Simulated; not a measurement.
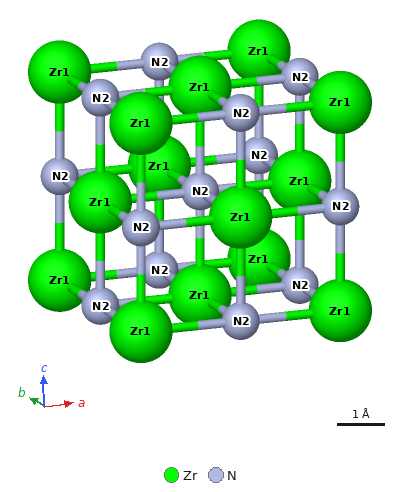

*The structure (ball-and-stick view of the cell 4 times as large as that of the calculation, set on its symmetry axes, seen slightly off an axis; atoms are numbered from 1 in the order of the input). An atom can appear more than once, as a periodic image.*

Near neighbours in the periodic cell (some may lie outside the picture): Zr has 6 N at 2.30 Å; N has 6 Zr at 2.30 Å.

ZrN: single-point calculation

The run: single-point calculation of ZrN (Fm-3m, 2 atoms in the cell). Method and program: DFT PBE, scalar-relativistic, plane waves, PAW, no spin polarisation.

The structure derives from an entry of the Crystallography Open Database. It belongs to a series of runs on one base structure; here: bulk in the cell of the (1 1 1) plane. Figures and captions count atoms from 1; the log counts them from 0 in places.

**What the program printed**
```
Warning: crystal.symmetry: narrowed to the stabiliser of the k-point mesh — unitary ops 48 → 4; excluded 44 operations that carry a point of the 12×12×13 mesh (shift [0, 0, 0]) off the mesh (the run samples exactly the mesh kpoints.mp_grid names, as under crystal.symmetry.detect: false, and its converged state has the mesh's symmetry, not the crystal's; ε∞, the Born charges and the force constants of a linear response (`dielectric:` by the response, `phonons.method: dfpt`) are averaged over those of the crystal's operations that the state keeps within a tolerance, where `mesh_tensors`, `unaveraged_element` or `gamma_mean_max_change_ev_ang2` stands beside them; a row that `dielectric.field_direction` solves alone is averaged likewise, with nothing beside; a Γ-centred mesh of equal divisions is mapped onto itself by every operation and keeps the whole group, as does a half-shifted one under kpoints.further_shifts: images)
Engine: dft, x86_64-unknown-linux-gnu
Pseudopotentials: kind: paw
Pseudopotential: Zr, paw, valence charge 12, recommended cutoff 420 eV (normal), Zr.paw
Pseudopotential: N, paw, valence charge 5, recommended cutoff 420 eV (normal), N.paw
Functional definition: PBE
  parameter kappa = 0.804
  parameter beta = 0.06672455060314922
  exchange = pbe_x(kappa = kappa, mu = beta*pi^2/3)
  correlation = pbe_c(beta = beta)
Crystal: 2 atoms, lattice volume = 24.249 Å³
Basis set: ecut = 420 eV, 459 PW (Γ), exchange–correlation on 48×48×48 points (8 copies of the dense FFT grid, shifted against one another)
Bands: 13, of which v1, the nominal top of the filled ones, is band 9 counted from 1 (8 counted from 0)
Symmetry: 4 space group operations
k-points: 511 of 1872
Non-local potential: Zr, projectors of the file, l = 0: 3, l = 1: 2, l = 2: 2, l = 3: 2
Non-local potential: N, projectors of the file, l = 0: 2, l = 1: 2, l = 2: 1
PAW form: soft (Blöchl's): semilocal exchange-correlation on the pseudo side does not see the compensation charge
PAW one-centre angular grid: Zr, 590 points (default); XC on 64 Gauss nodes
PAW one-centre angular grid: N, 110 points (default); XC on 64 Gauss nodes
Initial density: superposition of atomic densities (neutral atoms: chi_scale 0, normalization atom), corrected by the library's trained network
Initial wavefunctions: pseudopotential atomic-orbital guess
Functional: x = pbe(κ = 0.804, μ = 0.2195149727645171), c = pbe(β = 0.06672455060314922)
SCF iter   1: F=—  HF=-4571.312839 eV  |F-HF|=—  |Δ(HF+E_count)|=         —  Δρ=1.44e-3  dr2=5.42e-4  ethr=1.77e-3  ⟨swp⟩=5.0  Hψ=32211  notcnv=0
preconditioner: auto → none  [metal: Δε(μ)=0.006 eV  Ē_g=18.815 eV  σ=0.100 eV  W_gap=0.04  n_scr=8 (ndim 8)  ℏωp=29.2 eV  f_vac=0.000  D(μ)=0.64/eV (n_scr^D=0)  sad-step TF]
SCF iter   2: F=—  HF=-4571.312573 eV  |F-HF|=—  |Δ(HF+E_count)|=   2.66e-4  Δρ=8.97e-4  dr2=2.31e-4  ethr=3.19e-6  ⟨swp⟩=2.5  Hψ=14159  notcnv=0
SCF iter   3: F=—  HF=-4571.312559 eV  |F-HF|=—  |Δ(HF+E_count)|=   1.48e-5  Δρ=2.62e-4  dr2=1.43e-5  ethr=1.36e-6  ⟨swp⟩=2.2  Hψ=8369  notcnv=0
SCF iter   4: F=—  HF=-4571.312550 eV  |F-HF|=—  |Δ(HF+E_count)|=   8.90e-6  Δρ=5.98e-5  dr2=6.10e-7  ethr=8.43e-8  ⟨swp⟩=2.1  Hψ=10594  notcnv=0
iter 5 did not close the SCF: its close was put off for the readings that it lacked (scf_convergence_deferred on its scf_iter line)
SCF iter   5: F=-4571.312550 eV  HF=-4571.312550 eV  |F-HF|=3.32e-9  |Δ(HF+E_count)|=   6.35e-8  Δρ=1.06e-5  dr2=1.69e-8  ethr=3.59e-9  ⟨swp⟩=2.0  Hψ=10793  notcnv=0
SCF iter   6: F=-4571.312550 eV  HF=-4571.312550 eV  |F-HF|=9.70e-10  |Δ(HF+E_count)|=   1.22e-8  Δρ=3.13e-6  dr2=1.50e-9  ethr=9.94e-11  ⟨swp⟩=3.1  Hψ=22460  notcnv=0
SCF 1 converged in 6 iterations: F = -4571.312550 eV  dr2 = 1.50e-9
  greatest PAW one-centre occupation: 0.995 electrons in one spin orbital (limit 2), on the Zr atom at site 0 (counted from 0), in its partial waves of l = 0
```

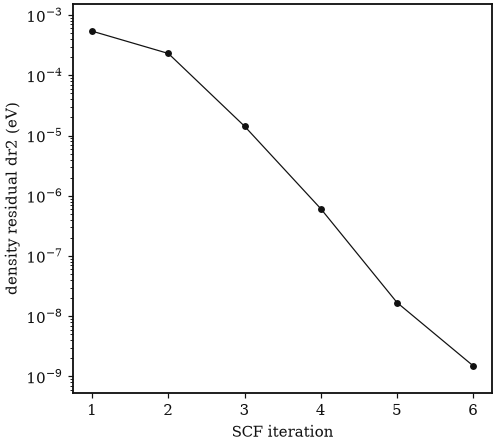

*Convergence of the self-consistent field: density residual dr2 against the SCF iteration.*

The residual falls at every step.

```
SCF converged after 6 iterations
Free energy (F): -4571.312550 eV
Harris-Foulkes:  -4571.312550 eV  (|F-HF|=9.70e-10)
Internal energy: -4571.309319 eV  (E = F + TS)
E sigma→0 (E₀):  -4571.310935 eV
Entropy (-TS):   -0.003231 eV (-1.615 meV/atom)
Fermi energy:    17.559478 eV
--- Per-component energies (eV) ---
  E_band       = -27.960471
  E_kinetic    = 467.153040
  E_local      = -626.507685  (includes V_loc(G=0)·N_el)
  E_nonlocal   = 123.141537
  E_hartree    = 188.565278
  E_xc         = -224.168537
  E_vxc        = -270.613075  (∫ρ·V_xc dr)
  E_paw        = -3080.402093  (= ΣΔE_a)
  E_vpaw       = -98.264096  (= ΣTr[D̂ρ^β])
  E_aug_tail   = 0.000118  (compensation charges beyond the density's cutoff)
  E_ewald      = -1419.090977
  E_smearing   = -0.003231  (= −TS)
  E_closure    = 0.000000  (closes the sum)
  Σ components = -4571.312550   (vs F -4571.312550, Δ=0.00e0)
--- Forces (eV/Å), atoms counted from 1 ---
  atom   1  Zr     0.00000000     0.00000000     0.00000000
  atom   2  N     -0.00000000     0.00000000     0.00000000
  max |Σ_I F_I| component: 1.58e-30 eV/Å
--- Stress (GPa, compression-positive) ---
        0.025251       0.042430      -0.255713
        0.042430      -0.023744      -0.147636
       -0.255713      -0.147636      -0.019589
  P = ⅓ Tr σ = -0.0060 GPa (-0.060 kbar)
--- Band table (eV; the first three rows and the last of 511) ---
  k-point 0: bands = ["-32.0415", "-9.6729", "-9.6716", "-9.6658", "1.3090", "14.9140", "14.9142", "14.9181", "17.1631", "17.1671", "17.1677", "19.1292", "19.1343"]
  k-point 1: bands = ["-32.0338", "-9.7435", "-9.6769", "-9.6730", "1.4276", "14.4122", "14.5729", "14.5756", "17.3372", "17.3434", "17.3457", "19.5621", "19.5670"]
  k-point 2: bands = ["-32.0122", "-9.9385", "-9.6917", "-9.6879", "1.7563", "13.3638", "13.8708", "13.8737", "17.6431", "17.7909", "17.7937", "20.6051", "20.6097"]
  k-point 510: bands = ["-31.9032", "-10.7957", "-9.7699", "-9.7670", "3.4577", "9.9774", "11.9222", "11.9284", "20.3596", "20.5775", "20.6307", "22.4712", "25.1285"]
```

This output came from the following input.

**The input**
```yaml
crystal:
  lattice:
    - [3.2489094157, 0.0, 0.0]
    - [-1.6244547079, 2.8136380886, 0.0]
    - [1.6244547079, 0.9378793629, 2.6527234297]
  atoms:
    - { symbol: Zr, position: [0.0, 0.0, 0.0] }
    - { symbol: "N", position: [0.0, 0.5, 0.5] }
basis:
  ecutwfc: 420
kpoints:
  mp_grid: { grid: [12, 12, 13] }
hamiltonian:
  xc: pbe
scf:
  occupations: { method: gaussian, width: 0.1 }
output:
  forces: true
  stress: true
  eigenvalues: true
```

Command:
```bash
dft run input.yaml --threads 1 --pin off --max-ram 2560MiB --backend cpu --events-out ev --progress --plain --runs-dir out
```

**Results in brief**

```tsv
quantity	value
outcome	converged
space group (tolerance 0.01 Å)	Fm-3m (225)
electrons treated	17
free energy	−4571.3125 eV
Fermi energy	17.559 eV
gap on the k-point mesh	none (metallic)
pressure	−0.01 GPa
largest force (length of the vector)	under 0.001 eV/Å
hardware	1 thread of Intel Xeon @ 2.50GHz (Skylake/Cascade Lake), 32 GiB of memory available, shared host
wall time	15 s
peak memory	0.49 GiB
```

**Notes**

The program warns: the k-point mesh lowers the symmetry that the run can use. The cell holds an odd number of electrons but the run has no spin polarisation.
